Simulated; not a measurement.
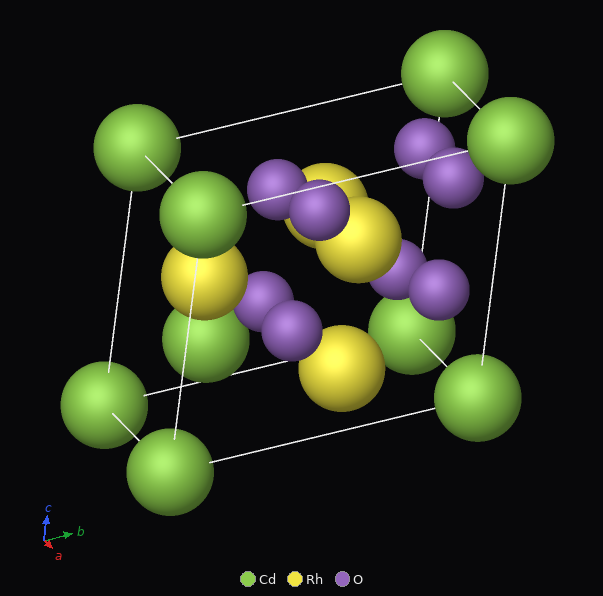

The crystal in a spheres-only representation, seen slightly off an axis. The lines enclose the simulation cell; boundary atoms appear with their images.

```yaml
crystal:
  lattice:
    - [0.00000, 4.32691, 4.32691]
    - [4.32691, 0.00000, 4.32691]
    - [4.32691, 4.32691, 0.00000]
  atoms:
    - { symbol: Cd, position: [0.00000, 0.00000, 0.00000] }
    - { symbol: Cd, position: [0.25000, 0.25000, 0.25000] }
    - { symbol: Rh, position: [0.62500, 0.62500, 0.62500] }
    - { symbol: Rh, position: [0.12500, 0.62500, 0.62500] }
    - { symbol: Rh, position: [0.62500, 0.62500, 0.12500] }
    - { symbol: Rh, position: [0.62500, 0.12500, 0.62500] }
    - { symbol: O, position: [0.39120, 0.39120, 0.39120] }
    - { symbol: O, position: [0.42360, 0.85880, 0.85880] }
    - { symbol: O, position: [0.39120, 0.39120, 0.82640] }
    - { symbol: O, position: [0.85880, 0.42360, 0.85880] }
    - { symbol: O, position: [0.82640, 0.39120, 0.39120] }
    - { symbol: O, position: [0.85880, 0.85880, 0.85880] }
    - { symbol: O, position: [0.39120, 0.82640, 0.39120] }
    - { symbol: O, position: [0.85880, 0.85880, 0.42360] }
```

Method used: unnamed code, DFT, PAW plane waves, PBE. It ran with plane waves to 420 eV, 5×5×5 k-points, Fermi-Dirac smearing of 0.1 eV, no spin polarisation. The pressure of the cell is 15 GPa.

What charge does Bader's analysis assign to each element?

Answer. Cd +1.22 e; Rh +1.27 e; O -0.94 e.

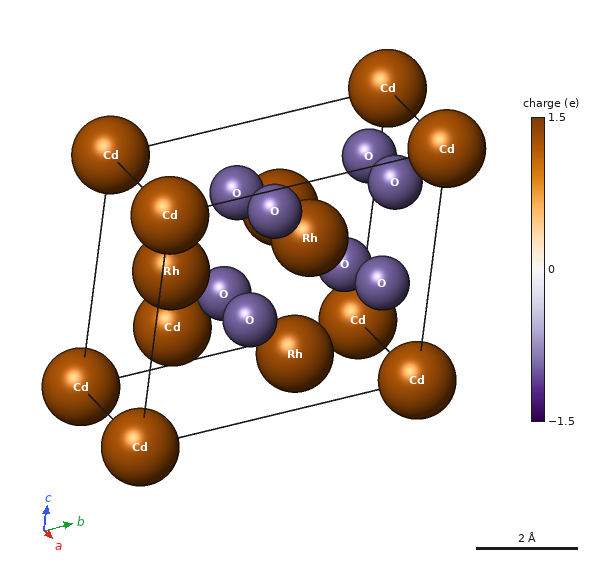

The atoms coloured by those charges.

The geometry is that of a measured structure from the Crystallography Open Database, scaled to 97.7 % of the listed volume, without relaxation. It was run through an electronic-structure code as a DFT input.

At this level of theory the cell isn't at rest (compressed, at 15 GPa), so its distances can differ from those at equilibrium, the more so the softer the solid.

Run time: the run behind this (14 atoms in its input) took 2.1 min of wall time on one thread (processor not recorded). The program was a development build.
